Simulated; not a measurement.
System: substitution (removed As, added C) in GaAs.

Structure:
```yaml
crystal:
  lattice:
    - [0.00000, 2.82900, 2.82900]
    - [2.82900, 0.00000, 2.82900]
    - [2.82900, 2.82900, 0.00000]
  atoms:
    - { symbol: Ga, position: [0.00000, 0.00000, 0.00000] }
    - { symbol: As, position: [0.75000, 0.75000, 0.75000] }
```

Method: charge states of a point defect in a periodic supercell, each relaxed, energies over the elements' standard states with the Fermi level at the host's valence band top, point-charge and potential alignment terms added, no band filling term, levels over that top; plane waves with PAW datasets; energies extrapolated to zero smearing. Level: PBEsol, allowed.

host atoms in supercell 32; wave cutoff 420 eV; k mesh 3×3×3; occupations Gaussian; smearing width 0.02 eV; k shift (0, 0, 0) (mesh steps); start displacement 0.06 Å; defect kind substitution; removed element As; added element C; defect place (0.75, 0.75, 0.75) (fraction of the host cell vector); host gap 0.425 eV; static dielectric xx yy zz (16.2, 16.2, 16.2).

Predict the formation energy of each charge state against the Fermi level.

The stable charge changes at 0.05 eV (0/−1) above the valence band top. Of the charges run, the lowest is 0 at the valence band top, −1 at mid-gap and −1 at the conduction band bottom, 0.42 eV higher. With the Fermi level at mid-gap the formation energy is 2.4 eV against the elements' standard states.

| charge | formation energy with the Fermi level at the valence band top (eV) |
| --- | --- |
| 0 | 2.57 |
| −1 | 2.62 |

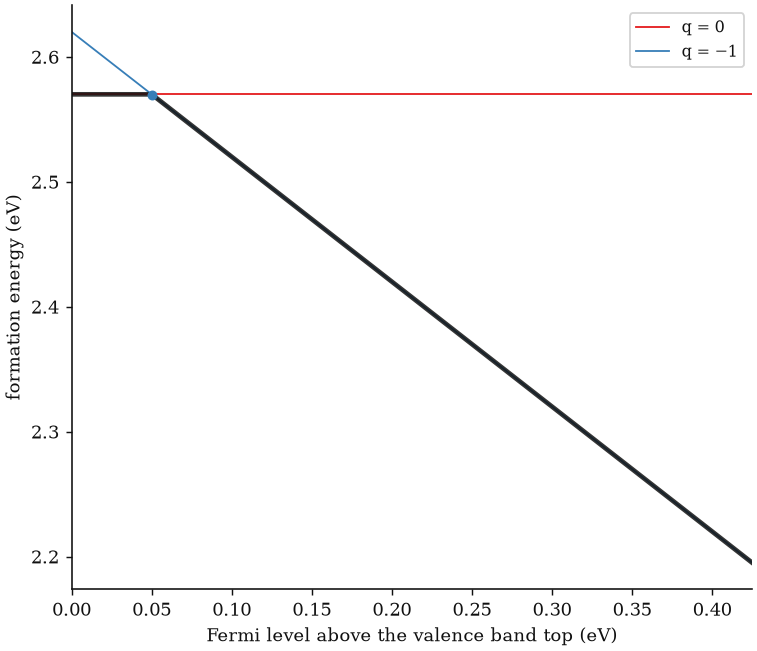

The thick line follows the lowest charge state; the axis spans the host's computed gap.

Limits of the calculation: a crossing between the sampled k points may be missed; charged cell in a neutralising background; coarse k mesh; narrow smearing for a metal; odd k mesh can miss points on the zone edge; potential alignment in doubt; random start near the defect, other minima possible; small supercell; starting moments lost.

Wall time of the runs with 32 atoms in the input: PBEsol single point, 18 s; PBEsol relaxation (2 runs), 3.5 to 15 min each. They ran on 4 threads of Intel Xeon 6975P-C (Granite Rapids). Launch command: `dft run input.yaml --threads 4 --pin off --max-ram 8192MiB --backend cpu --events-out ev --progress --plain --runs-dir out`. This isn't a like-for-like benchmark. The machines were shared with other jobs. The program was a development build.
